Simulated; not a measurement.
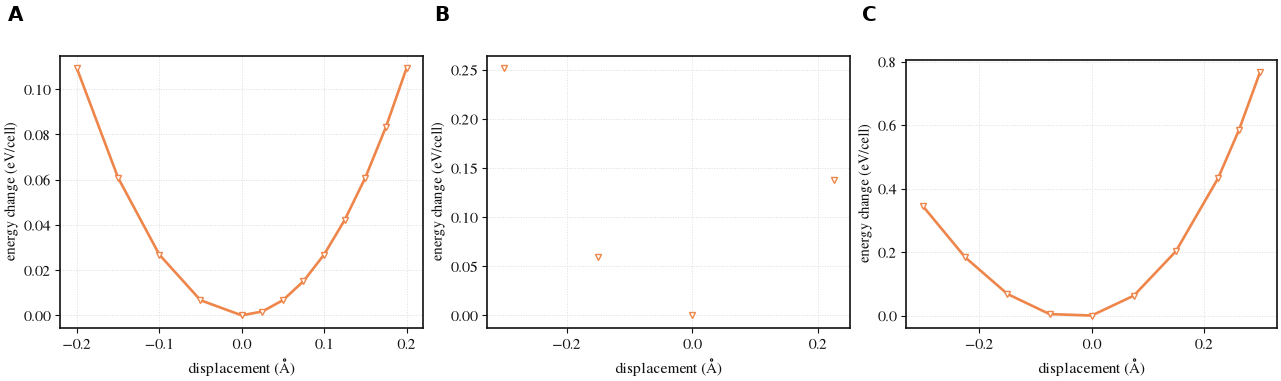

Each panel shows the energy change against displacement for one of these solids: ScAl, Pm-3m (No. 221), 19.1 Å³/atom, moved element Sc, direction [-0.57735, -0.57735, -0.57735]; TiSi, Cmmm (No. 65), 14.6 Å³/atom, moved element Si, direction [0.57735, 0.57735, 0.57735]; ZnS, P6_3mc (No. 186), 19.6 Å³/atom, moved element S, direction [0.57735, 0.57735, 0.57735].

How it was computed, with an electronic-structure code: all atoms of one element of a crystal moved along a line, all else fixed, by plane-wave density functional theory with PAW datasets, free energies less that of the undisturbed cell; scalar-relativistic. Level: r2SCAN, no spin polarisation.

Question: Which panel belongs to which solid?

Answer: A is ScAl (energy change from 0.0000 eV/cell to 0.1093 eV/cell); B is TiSi (energy change from 0.0000 eV/cell to 0.2515 eV/cell); C is ZnS (energy change from 0.0000 eV/cell to 0.7679 eV/cell).

For ScAl, limits of the calculation: reference crystal is not relaxed.

For TiSi, limits of the calculation: reference crystal is not relaxed.

For ZnS, limits of the calculation: reference crystal is not relaxed.

Timing: 23 of the runs behind this (r2SCAN single point; inputs of 2 to 4 atoms) needed 9.6 s to 5.4 min of wall time each (median 50 s), on one thread of various Arm Neoverse and Intel Xeon processors. The hosts were shared with other jobs. The program was a development build.
